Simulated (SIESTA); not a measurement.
System: BaTiO₃ (space group Pm-3m).

Calculation (SIESTA 5.4.2): DFT in numerical atomic orbitals with pseudopotentials, no spin polarisation; energies at scaled volumes of the given cell, shape and fractions fixed, counted from the fit's minimum, third-order Birch-Murnaghan fit. All runs: no spin polarisation.

```tsv
setting	value
occupations	Fermi–Dirac
smearing width	0.05 eV
potentials	PseudoDojo 0.4 standard, converted to PSML, two zetas on semicore shells
```

Settings that differ: PBEsol: k mesh 7×7×7; LDA: k mesh 5×5×5.

Describe the result: the pressure against volume, with one curve for each functional. The cases: PBEsol; LDA.

The fitted equilibrium volumes, smallest first, are LDA 12.357, PBEsol 12.678 Å³/atom. The fitted bulk moduli, smallest first, are PBEsol 179.9, LDA 197.3 GPa. For PBEsol, the pressure falls from 9.61 GPa at volume 12.09 Å³/atom to −10.96 GPa at 13.63 Å³/atom, and changes sign near 12.68 Å³/atom. For LDA, the pressure falls from 4.52 GPa at volume 12.09 Å³/atom to −15.25 GPa at 13.63 Å³/atom, and changes sign near 12.36 Å³/atom.

PBEsol:
```json
{"volume (Å³/atom)": "12.09", "pressure (GPa)": "9.61"}
{"volume (Å³/atom)": "12.34", "pressure (GPa)": "5.15"}
{"volume (Å³/atom)": "12.60", "pressure (GPa)": "1.10"}
{"volume (Å³/atom)": "12.86", "pressure (GPa)": "-2.43"}
{"volume (Å³/atom)": "13.11", "pressure (GPa)": "-5.64"}
{"volume (Å³/atom)": "13.37", "pressure (GPa)": "-8.46"}
{"volume (Å³/atom)": "13.63", "pressure (GPa)": "-10.96"}
```

LDA:
```json
{"volume (Å³/atom)": "12.09", "pressure (GPa)": "4.52"}
{"volume (Å³/atom)": "12.34", "pressure (GPa)": "0.27"}
{"volume (Å³/atom)": "12.60", "pressure (GPa)": "-3.68"}
{"volume (Å³/atom)": "12.86", "pressure (GPa)": "-7.10"}
{"volume (Å³/atom)": "13.11", "pressure (GPa)": "-10.21"}
{"volume (Å³/atom)": "13.37", "pressure (GPa)": "-12.80"}
{"volume (Å³/atom)": "13.63", "pressure (GPa)": "-15.25"}
```

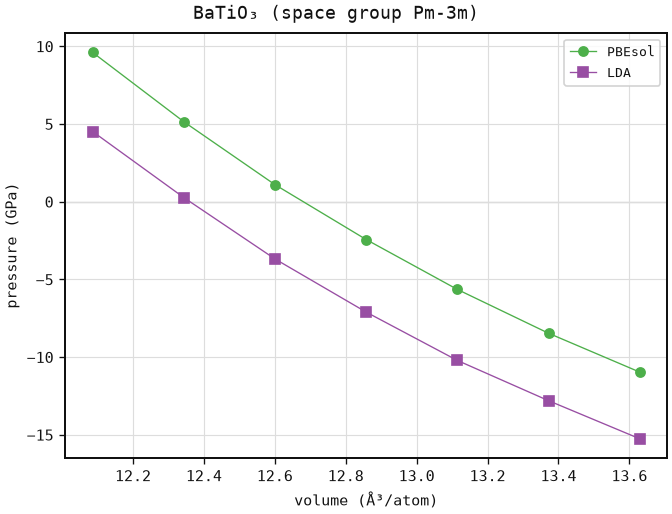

Limits of the calculation: mulliken charges of long orbitals.

Wall-clock times with 5 atoms in the input: LDA single point (7 runs), 85 s to 1.8 min each; PBEsol single point (7 runs), 3.4 to 5 min each; LDA equation of state, 11 min; PBEsol equation of state, 30 min. They ran on one thread of AMD EPYC 7R43 (Zen 3) or Arm Neoverse V2. Each time covers all that its run computed. The hosts were shared, so the times are rough.
